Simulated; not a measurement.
Consider Nb$_{3}$N$_{5}$.

The calculation's input:

```
crystal:
  lattice:
    - [1.9496357324, -5.1993838396, 0.0]
    - [1.9496357324, 5.1993838396, 0.0]
    - [0.0, 0.0, 10.39362921]
  atoms:
    - { symbol: Nb, position: [0.86917183, 0.13082817, 0.94025594] }
    - { symbol: Nb, position: [0.86917183, 0.13082817, 0.55974406] }
    - { symbol: Nb, position: [0.79771981, 0.20228019, 0.25] }
    - { symbol: Nb, position: [0.20228019, 0.79771981, 0.75] }
    - { symbol: Nb, position: [0.13082817, 0.86917183, 0.05974406] }
    - { symbol: Nb, position: [0.13082817, 0.86917183, 0.44025594] }
    - { symbol: "N", position: [0.69121402, 0.30878598, 0.42544992] }
    - { symbol: "N", position: [0.95260278, 0.04739722, 0.11962194] }
    - { symbol: "N", position: [0.95260278, 0.04739722, 0.38037806] }
    - { symbol: "N", position: [0.69121402, 0.30878598, 0.07455008] }
    - { symbol: "N", position: [0.76452702, 0.23547298, 0.75] }
    - { symbol: "N", position: [0.04739722, 0.95260278, 0.88037806] }
    - { symbol: "N", position: [0.30878598, 0.69121402, 0.57455008] }
    - { symbol: "N", position: [0.30878598, 0.69121402, 0.92544992] }
    - { symbol: "N", position: [0.23547298, 0.76452702, 0.25] }
    - { symbol: "N", position: [0.04739722, 0.95260278, 0.61962194] }
kpoints:
  mp_grid: { grid: [8, 8, 3] }
scf:
  occupations: { method: fermi_dirac, width: 0.02 }
hamiltonian:
  xc: r2scan
  pseudopotentials: { kind: paw, frozen_core: stored }
output:
  forces: true
  stress: true
  populations: true
  efg: { quadrupole_moments_barn: { Nb: -0.32, "N": 0.02044 } }
  write_density: true
  write_potential: true
  elf: true
  volumetric_format: npy
```

Command:

```sh
dft run input.yaml --threads 1 --pin off --max-ram 3072MiB --backend cpu --events-out ev --progress --plain --runs-dir out
```

Below, planes, directions and counts refer to the conventional cell (a = 3.90 Å, b = 10.40 Å, c = 10.39 Å, α = 90.00°, β = 90.00°, γ = 90.00°).

Space group Cmcm; a cell that goes back to a database of computed crystals (as listed there, or changed since), not necessarily the ambient phase; not relaxed (largest force 0.4 eV/Å); computed pressure about −6 GPa in this cell.

Theory: DFT, r2SCAN, plane-wave PAW, default files, scalar-relativistic, frozen cores.

Question: What will maps of the valence pseudo-density and electron localisation function show?

Answer: Nb–N (2.05 Å): the density is about 0.84 e/Å³ at the midpoint; the ELF peaks at about 0.80 in the valence shell of N, 0.6 Å from its nucleus, and drops to about 0.30 between the two atoms; no shared electron pair shows on this line.

Question: Does the calculation make it a metal, or give it a gap?

Answer: It is gapped, with a Kohn–Sham gap of 1.1 eV on the k-point mesh, an upper bound to the gap of this method.

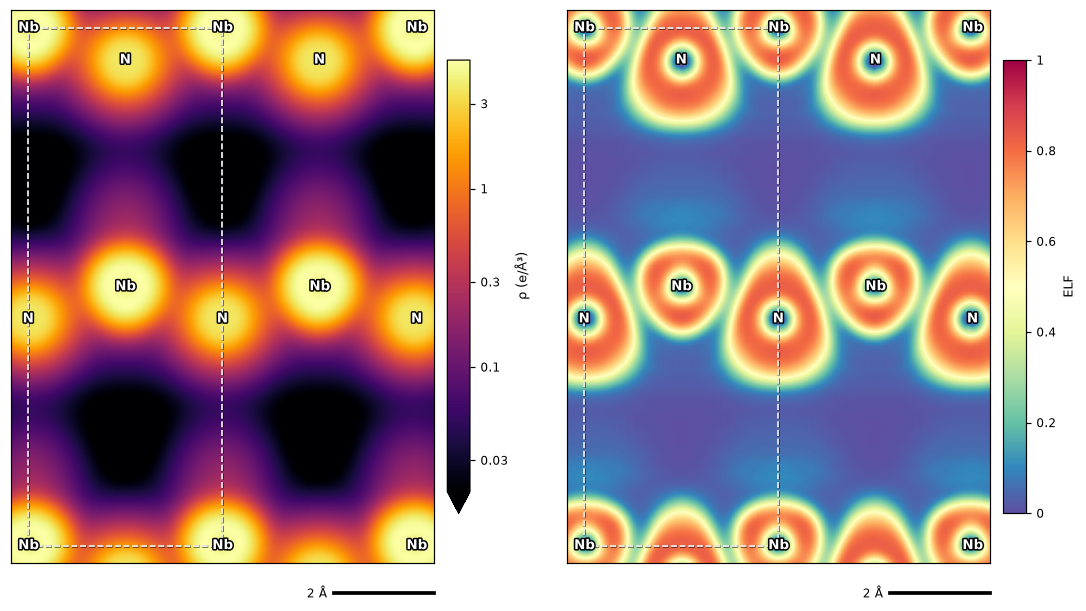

Computed valence pseudo-density and electron localisation function on the (001) plane of the conventional cell, in this order. 

The density is the valence pseudo-density of a PAW calculation; it isn't the true density close to the nuclei.

Time and hardware: the run behind this (16 atoms in its input) took 35 s of wall time on one thread of AMD EPYC 9R45 (Zen 5), with a peak memory of 1.5 GiB. The host was shared with other jobs. The program was a development build.
